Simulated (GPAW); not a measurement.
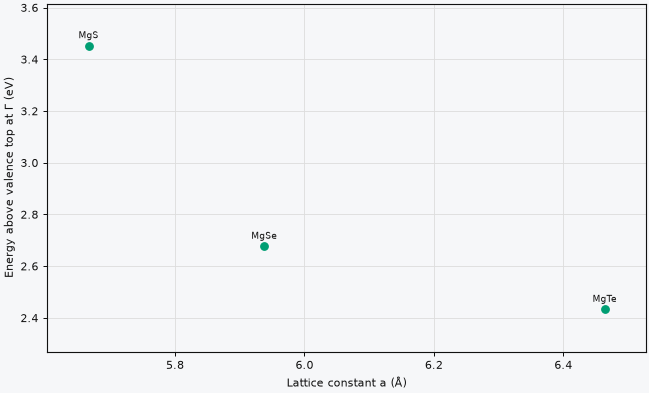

Lowest conduction level at Γ, counted from the valence-band top at Γ, for three zincblende crystals against the lattice constant, each in its database cell. All by GPAW with PBE, without spin-orbit coupling, no moments; potentials: GPAW PAW data sets (gpaw-data 1.2.1).

How does the value at Γ change from S to Te?

Answer. MgS 3.45, MgSe 2.68 and MgTe 2.43 eV: it falls at each step to the heavier element.

```csv
compound,a (Å),k mesh,Γ (eV)
MgS,5.666,8×8×8,3.45
MgSe,5.938,8×8×8,2.68
MgTe,6.464,7×7×7,2.43
```

LDA, GGA and most meta-GGA functionals understate gaps. Spin-orbit coupling is left out, which matters for Te and Se. The usual form of MgS is rocksalt. The usual form of MgSe is rocksalt. The usual form of MgTe is wurtzite or NiAs-type. The cells aren't all at rest for this functional, so they lie at different pressures.

Timing: 3 timed runs behind this (PBE single point; inputs of 2 atoms) needed 13 to 26 s of wall time each, on one thread of various Intel Xeon processors. The hosts were shared with other jobs, which can slow a run.
